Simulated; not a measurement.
System: zincblende CdSe, space group F-43m (No. 216), 2 atoms in the primitive cell; cubic a = 6.141 Å. Run without spin-orbit coupling: LDA with D3(BJ) dispersion, built-in PAW, 8×8×8 k mesh, 420 eV cutoff, fixed occupations. Run with it: LDA, built-in PAW, 8×8×8 k mesh, 420 eV cutoff, Fermi-Dirac smearing of 0.05 eV. Neither carries moments.

Without spin-orbit coupling the direct gap is 0.27 eV at Γ.

What does spin-orbit coupling change near the gap?

Answer. The threefold valence top at Γ (six states with spin) splits into a fourfold level on top and a twofold one 0.38 eV below it, the split-off level. The vertical gap goes from 0.27 to 0.15 eV at Γ. A third of the splitting is 0.13 eV, which accounts for the change at Γ: the fourfold level rises by about that much. The smallest gap over all k points computed narrows from 0.27 eV (valence top at Γ, conduction bottom at Γ) to 0.15 eV.

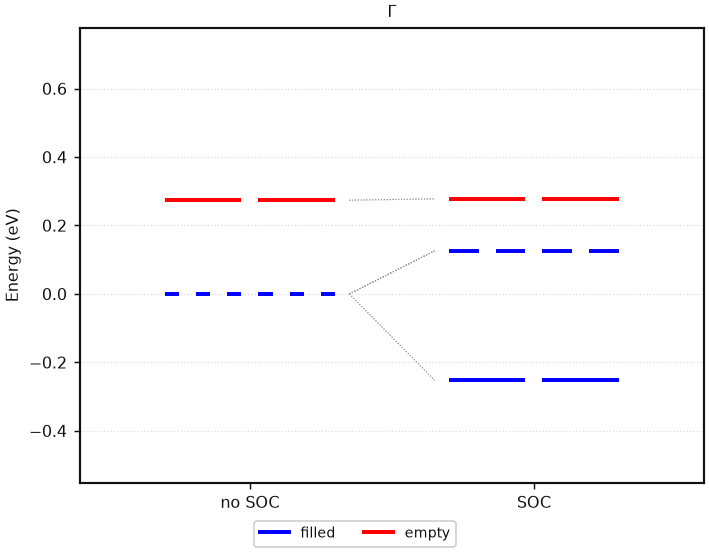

Levels at Γ, each bar one state with spin counted. Zero is the valence top without spin-orbit coupling, and the two sets are aligned on the mean of the six top valence states at Γ.

The PAW data sets were made with another functional. LDA, GGA and most meta-GGA functionals understate gaps. The usual form of CdSe is wurtzite, though both occur.

Of two timed runs behind this (inputs of 2 atoms), the shorter took 40 s of wall time and the longer 58 s, on 1 to 2 threads of Arm Neoverse V1 or Arm Neoverse V2. Among them: LDA band structure with spin-orbit coupling, 40 s on 2 threads. The hosts were shared with other jobs. The program was a development build.
